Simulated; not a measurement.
Consider Na₂Au.

Input file:

```
crystal:
  lattice:
    - [-3.6813529044, 3.6813529044, 2.8524731861]
    - [3.6813529044, -3.6813529044, 2.8524731861]
    - [3.6813529044, 3.6813529044, -2.8524731861]
  atoms:
    - { symbol: Na, position: [0.6725953766, 0.1725953766, 0.8451907532] }
    - { symbol: Na, position: [0.1725953766, 0.3274046234, 0.5] }
    - { symbol: Na, position: [0.3274046234, 0.8274046234, 0.1548092468] }
    - { symbol: Na, position: [0.8274046234, 0.6725953766, 0.5] }
    - { symbol: Au, position: [0.25, 0.25, 0.0] }
    - { symbol: Au, position: [0.75, 0.75, 0.0] }
basis:
  ecutwfc: 500
kpoints:
  mp_grid: { grid: [8, 8, 8] }
hamiltonian:
  xc: r2scan
scf:
  occupations: { method: gaussian, width: 0.1 }
output:
  forces: true
  stress: true
  eigenvalues: true
  write_density: true
  write_potential: true
  elf: true
  volumetric_format: npy
relax:
  adjacent_minimum: "off"
  f_tol: 0.005
  max_steps: 50
  cell: { stress_tol: 0.05 }
```

Launched as:

```sh
dft run input.yaml --threads 2 --pin off --max-ram 5120MiB --backend cpu --events-out ev --progress --plain --runs-dir out
```

Below, planes, directions and counts refer to the conventional cell (a = 7.28 Å, b = 7.28 Å, c = 5.63 Å, α = 90.00°, β = 90.00°, γ = 90.00°).

The fields are those of the relaxed geometry.

Space group I4/mcm.

All numbers below come from DFT r2SCAN, scalar-relativistic, plane waves, PAW.

> What will maps of the valence pseudo-density and electron localisation function show?

Au–Au (2.82 Å): the density is about 0.35 e/Å³ at the midpoint; the ELF is about 0.30 at the midpoint: no localised pair shows between them.

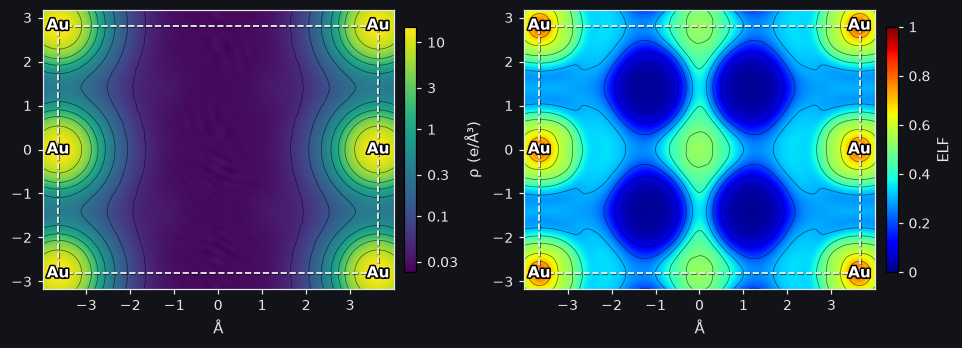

Computed valence pseudo-density and electron localisation function on the (100) plane of the conventional cell, in this order. 

Core electrons are frozen (PAW), and the valence fields are smoothed inside the atomic spheres.

The r2SCAN cell relaxation behind this (6 atoms in its input) took 3.4 min of wall time on 2 threads of AMD EPYC (Zen 3), with a peak memory of 1.1 GiB. The host was shared, so the time is rough. The program was a development build.
